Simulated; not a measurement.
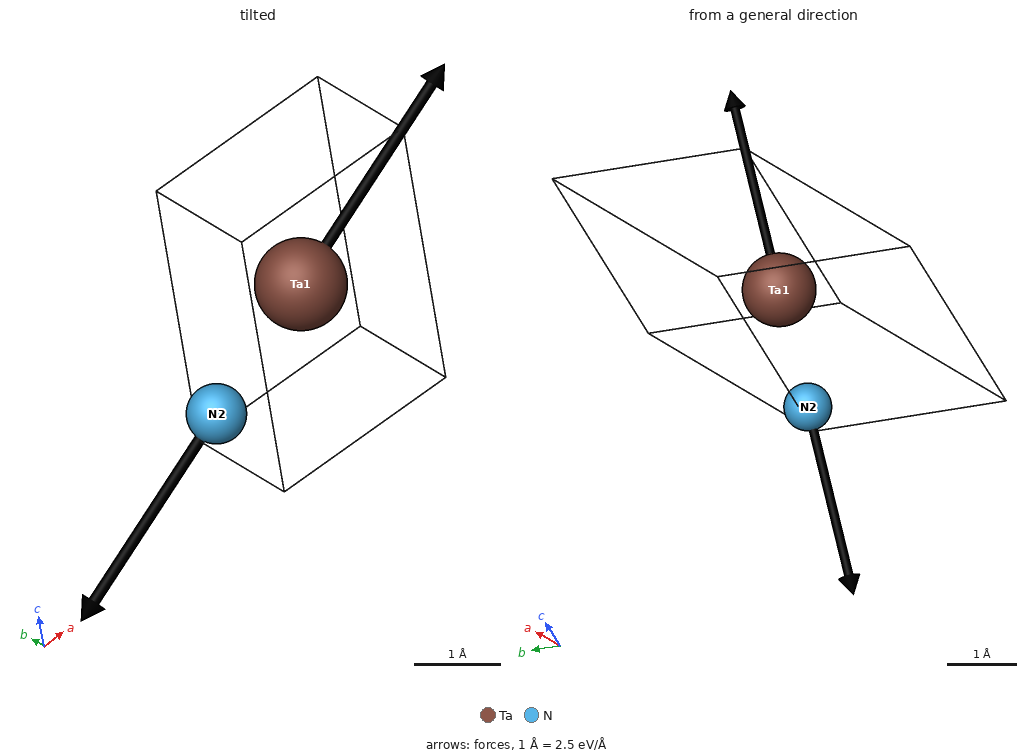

View slightly off an axis and from a general direction, drawn as a spheres-only model. Thin lines show the simulation cell, with boundary atoms drawn in all their periodic places. The arrows are the computed forces on the atoms.

System: TaN. Run with DFT PBEsol, scalar-relativistic, plane waves, PAW and these settings: plane waves to 420 eV, the zone sampled with 14×14×14 points, Gaussian smearing of 0.1 eV, no spin polarisation.

> Is the structure at a minimum of the energy?

No. The atoms still feel forces of up to about 6.4 eV/Å, far above a usual threshold of 0.01 to 0.03 eV/Å.

> Find the atom with the largest force.

Ta1 and N2, about 6.4 eV/Å.

The cell started as a structure as deposited in the Crystallography Open Database. The cell was then strained or its atoms displaced on purpose. It went into a calculation with the program.

Cost: the PBEsol single point behind this (2 atoms in its input) took 13 s of wall time on one thread (processor not recorded). The command was `dft run input.yaml --threads 1 --pin off --max-ram 1331MiB --backend cpu --events-out ev --progress --plain --runs-dir out`. The program was a development build.
